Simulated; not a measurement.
# MgTe: the cost of one run

Method: DFT PBEsol, frozen-core PAW, scalar-relativistic unless said.

## (1) The starting structure

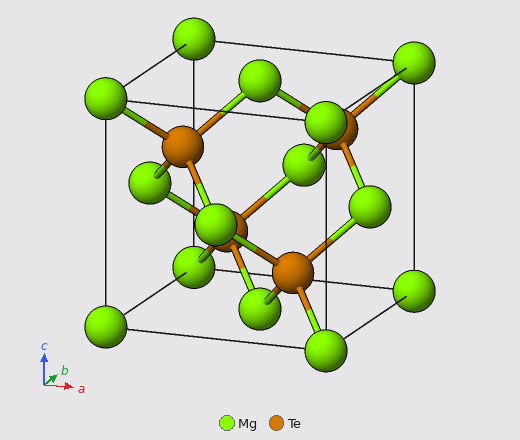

The starting structure, seen slightly off an axis (magnesium green, tellurium orange). Atoms on the faces are drawn again on the opposite ones. The cell drawn here is the conventional one.

As a file:

```cif
data_structure
_symmetry_space_group_name_H-M 'P 1'
_symmetry_Int_Tables_number 1
_cell_length_a 4.5707
_cell_length_b 4.5707
_cell_length_c 4.5707
_cell_angle_alpha 60.000
_cell_angle_beta 60.000
_cell_angle_gamma 60.000
_cell_volume 67.52
loop_
_atom_site_label
_atom_site_type_symbol
_atom_site_fract_x
_atom_site_fract_y
_atom_site_fract_z
_atom_site_occupancy
Mg1 Mg 0.00000 0.00000 0.00000 1
Te1 Te 0.25000 0.25000 0.25000 1
```

Cartesian axes are those of the input's lattice vectors. The structure goes back to a database entry.

## (2) Cell and atoms relaxed, PAW

input.yaml reads:

```yaml
crystal:
  lattice:
    - [0.0, 3.2319988239, 3.2319988239]
    - [3.2319988239, 0.0, 3.2319988239]
    - [3.2319988239, 3.2319988239, 0.0]
  atoms:
    - { symbol: Mg, position: [0.0, 0.0, 0.0] }
    - { symbol: Te, position: [0.25, 0.25, 0.25] }
kpoints:
  mp_grid: { grid: [12, 12, 12] }
scf:
  occupations: { method: fermi_dirac, width: 0.08 }
hamiltonian:
  xc: pbesol
  pseudopotentials: { kind: paw }
relax:
  f_tol: 0.002
  max_steps: 80
  cell: {}
output:
  forces: true
  stress: true
  write_density: true
  write_potential: true
  elf: true
  volumetric_format: npy
```

On the command line:

```bash
dft run input.yaml --threads 1 --pin off --max-ram 2560MiB --backend cpu --events-out ev --progress --plain --runs-dir out
```

What time and memory should one allow on 1 thread of Arm Neoverse V1, shared host?

About 28 s, with a peak of 0.4 GiB.
